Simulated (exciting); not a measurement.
## A series of single points on LuAs

System: LuAs (Fm-3m, 2 atoms in the cell).
Method: Kohn-Sham DFT of a periodic cell, PBEsol, all-electron LAPW+lo, shipped species files, no spin polarisation (exciting sodium).

The 7 runs differ only in the geometry, by an even scaling of the cell at fixed fractional positions. The structure derives from a Materials Project entry.

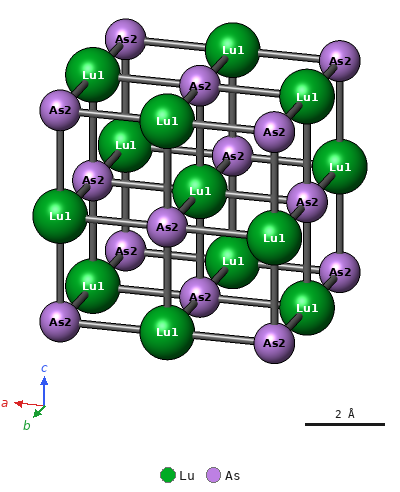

Figure 1. The structure of run 4 (ball-and-stick view of the cell 4 times as large as that of the calculation, set on its symmetry axes, seen at an oblique angle; atoms are numbered from 1 in the order of the input). An atom can appear more than once, as a periodic image.

### Input of run 4
```
<input>
  <title>LuAs</title>
  <structure speciespath="./" tshift="false">
    <crystal scale="1">
      <basevect>0.000000000000 5.363403201277 5.363403201277</basevect>
      <basevect>5.363403201277 0.000000000000 5.363403201277</basevect>
      <basevect>5.363403201277 5.363403201277 0.000000000000</basevect>
    </crystal>
    <species speciesfile="Lu.xml" rmt="2.3">
      <atom coord="0.500000000000 0.500000000000 0.500000000000"/>
    </species>
    <species speciesfile="As.xml" rmt="2">
      <atom coord="0.000000000000 0.000000000000 0.000000000000"/>
    </species>
  </structure>
  <groundstate do="fromscratch" ngridk="8 8 8" rgkmax="9" gmaxvr="14" lmaxapw="10" lmaxmat="10" lmaxvr="8" xctype="GGA_PBE_SOL" stype="Fermi Dirac" swidth="0.00183747" nempty="10" ValenceRelativity="iora*" epsengy="1e-05" epspot="1e-05" maxscl="60" tforce="true" outputlevel="normal"/>
</input>
```

Command:
```bash
OMP_NUM_THREADS=1 exciting_smp
```

Run 3 has the same physical settings and fractional positions; its lattice vectors (Å) are:
```
   0.000000    2.819142    2.819142
   2.819142    0.000000    2.819142
   2.819142    2.819142    0.000000
```

### Results, with one run withheld

```csv
run,volume per atom (Å³),"free energy per atom, from the lowest run given (meV)"
1,21.491,4.32
2,21.948,0.00
3,22.405,?
4,22.863,6.77
5,23.320,16.68
6,23.777,30.59
7,24.234,47.99
```

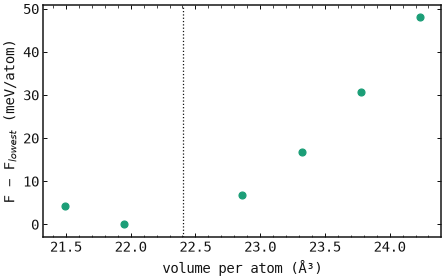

Figure 2. Free energy per atom of the runs given; the dotted line marks run 3.

What should run 3 give?

A cubic polynomial in V^(−2/3) (the Birch–Murnaghan form), fitted to the 6 runs given, misses them by at most 0.05 meV per atom. With x = V^(−2/3) − 0.12399 Å⁻², it reads F = 7.4539 − 5042.1 x + 8.3087e+05 x² − 4.0429e+05 x³ (meV per atom). At run 3 it gives 1.00 meV per atom, and the run itself gives 1.02. The fit has its minimum at 22.087 Å³ per atom, where V d²F/dV² gives 86.1 GPa: the bulk modulus at this level, since symmetry fixes the shape and the positions.

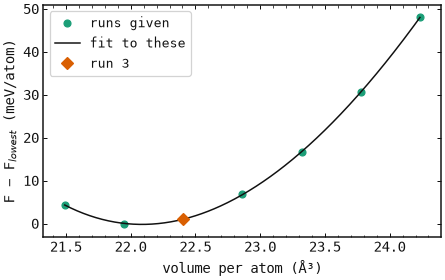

Figure 3. The fit and the withheld run.

### Some lines of the output (run 3)
```
[...]
 Absolute change in total energy   (target) :  0.121065E-02  ( 0.100000E-04)
 Total energy                               :    -16836.31218071
 Fermi energy                               :         0.29965990
 DOS at Fermi energy (states/Ha/cell)       :         8.09636454
 Absolute change in total energy   (target) :  0.615044E-04  ( 0.100000E-04)
 Total energy                               :    -16836.31219012
 Fermi energy                               :         0.29965991
 DOS at Fermi energy (states/Ha/cell)       :         8.09635276
 Absolute change in total energy   (target) :  0.941323E-05  ( 0.100000E-04)
 Total energy                               :    -16836.31218683
 DOS at Fermi energy (states/Ha/cell)       :         8.09635445
 Absolute change in total energy   (target) :  0.329045E-05  ( 0.100000E-04)
 Total energy                               :    -16836.31218617
 DOS at Fermi energy (states/Ha/cell)       :         8.09635320
```

Wall times with 2 atoms in the input: PBEsol single point, 74 s; PBEsol equation of state (6 runs), 68 to 82 s each. They ran on one thread of AMD EPYC 9R45 (Zen 5). This isn't a like-for-like benchmark. The hosts were shared, so the times are rough.
